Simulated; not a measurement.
System: C, space group R-3m (No. 166).

Starting cell:
```
CELL_PARAMETERS angstrom
1.24565 0.71917 10.25388
-1.24565 0.71917 10.25388
0.00000 -1.43835 10.25388
ATOMIC_POSITIONS crystal
C 0.02482 0.02482 0.02482
C 0.97518 0.97518 0.97518
C 0.10870 0.10870 0.10870
C 0.89130 0.89130 0.89130
C 0.15837 0.15837 0.15837
C 0.84163 0.84163 0.84163
C 0.37486 0.37486 0.37486
C 0.62514 0.62514 0.62514
C 0.42532 0.42532 0.42532
C 0.57468 0.57468 0.57468
```

Displacement pattern for amplitude 1 (x, y, z for each atom, in the order of the cell):
```tsv
atom	x	y	z
C1	-0.92	0.00	0.00
C2	-0.92	0.00	0.00
C3	0.45	0.00	0.00
C4	0.45	0.00	0.00
C5	1.00	0.00	0.00
C6	1.00	0.00	0.00
C7	-0.80	0.00	0.00
C8	-0.80	0.00	0.00
C9	0.27	0.00	0.00
C10	0.27	0.00	0.00
```

Computed with an electronic-structure code: a normal mode of the cell frozen into a crystal at growing amplitude, by plane-wave density functional theory with PAW datasets, free energies less that of the undisturbed cell; scalar-relativistic. Level: LDA, no spin polarisation.

```tsv
setting	value
wave cutoff	420 eV
k mesh	12×12×12
occupations	Gaussian
smearing width	0.05 eV
k shift	(0, 0, 0) (mesh steps)
start	relaxed
```

The points at mode amplitude −0.15, −0.05, 0.1 and 0.2 follow from computed ones by symmetry.

Describe the result: the energy change and force along the mode against mode amplitude. The mode amplitude takes the values −0.200, −0.150, −0.100, −0.050, 0.000, 0.025, 0.050, 0.075, 0.100, 0.125, 0.150, 0.175, 0.200 Å.

The energy rises on both sides of the starting structure, which is therefore a minimum along this path. The energy change is 554.2 meV/cell at mode amplitude −0.200 Å and 554.2 meV/cell at 0.200 Å; the lowest computed point is at mode amplitude 0.000 Å (0.0 meV/cell). The force along the mode falls from 5.5 eV/Å at mode amplitude −0.200 Å to −5.5 eV/Å at 0.200 Å, and changes sign near 0.000 Å. The harmonic force constant k (E = k x²/2 near the start) is 27.7 eV/Å². The phonon wavenumber is 337 cm⁻¹.

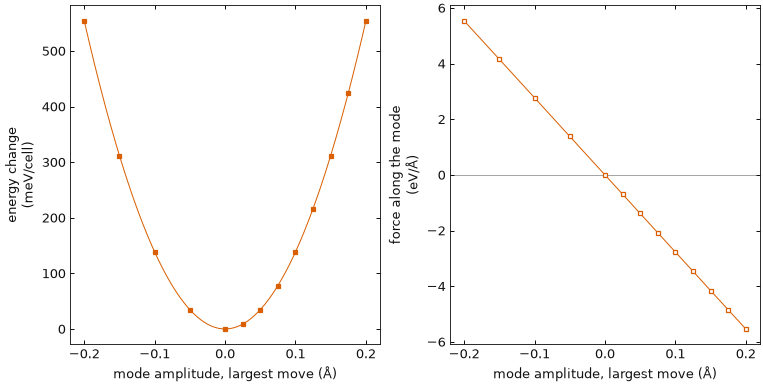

Run times: 9 of the runs behind this (LDA single point; inputs of 10 atoms) needed 12 to 88 s of wall time each (median 55 s), on 2 threads of Arm Neoverse V2 or Intel Xeon at 2.5 GHz (Skylake/Cascade Lake). Launch command: `dft run input.yaml --threads 2 --pin off --max-ram 5120MiB --backend cpu --events-out ev --progress --plain --runs-dir out`. The hosts were shared, and the program was a development build.
